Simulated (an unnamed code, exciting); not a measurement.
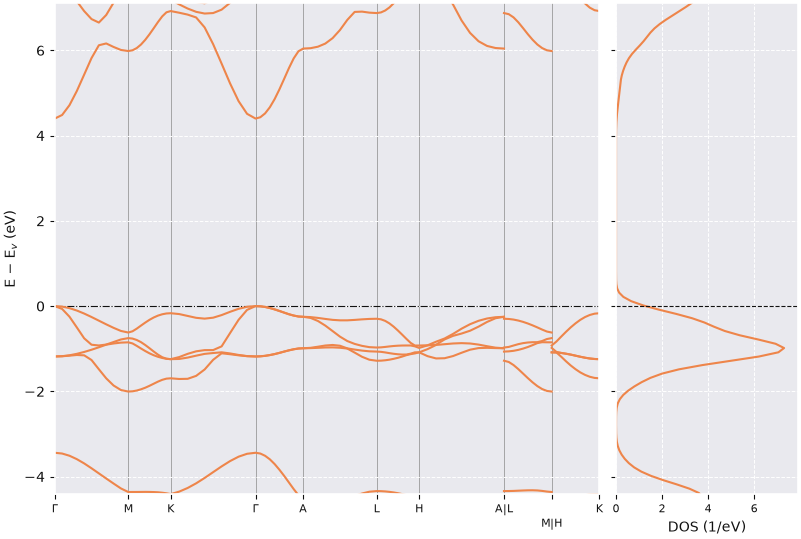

Band structure and density of states. Energies are counted from the top of the valence band. The DOS curve is built from the levels of the k mesh with Gaussians 0.55 eV wide, which also blur the band edges; ripples of that width can come from the mesh.

Q: Which system does the plot belong to?
A. Ge, space group Cmcm (No. 63), close to P6_3/mmc, 2 atoms in the primitive cell (a = 2.99 Å, b = 2.99 Å, c = 4.73 Å, α = 90.00°, β = 90.00°, γ = 120.33°); LDA+SOC
B. SnO₂, space group R-3m, 3 atoms in the primitive cell (a = 3.234 Å, c = 14.402 Å (hexagonal axes)); r2SCAN
C. CaH₂O₂, space group P-3m1 (No. 164), 5 atoms in the cell, relaxed with r2SCAN+rVV10 (a = 3.568 Å, c = 4.763 Å (hexagonal axes)); PBE
D. K₂PtI₆, space group P4/mnc, 18 atoms in the cell, relaxed with r2SCAN (a = 7.658 Å, c = 11.941 Å (tetragonal axes)); PBE

A: C. The bands leave a gap. The gap along this path is 4.40 eV and direct: both edges lie at Γ. Two bands meet at the valence-band top at Γ: it is doubly degenerate (spin aside). The direct gaps are 6.60 eV at M, 6.29 eV at A and 7.17 eV at L. A hexagonal (primitive) lattice: the path Γ–M–K–Γ–A–L–H–A|L–M|H–K runs through the special points of its Brillouin zone.

Computed with the unnamed code: PBE, unnamed-code PAW set, no spin polarisation, no spin-orbit coupling, 12×12×6 k mesh, 420 eV cutoff, Fermi-Dirac smearing of 0.02 eV.

LDA, GGA and most meta-GGA functionals understate gaps. The cell is at 3 GPa in this functional.

Hardware: 4 runs behind this (inputs of 2 to 18 atoms), on 1 to 4 threads of various AMD EPYC, Arm Neoverse and Intel Xeon processors, plus one NVIDIA H100 GPU for one of the runs. The unnamed code was a development build.
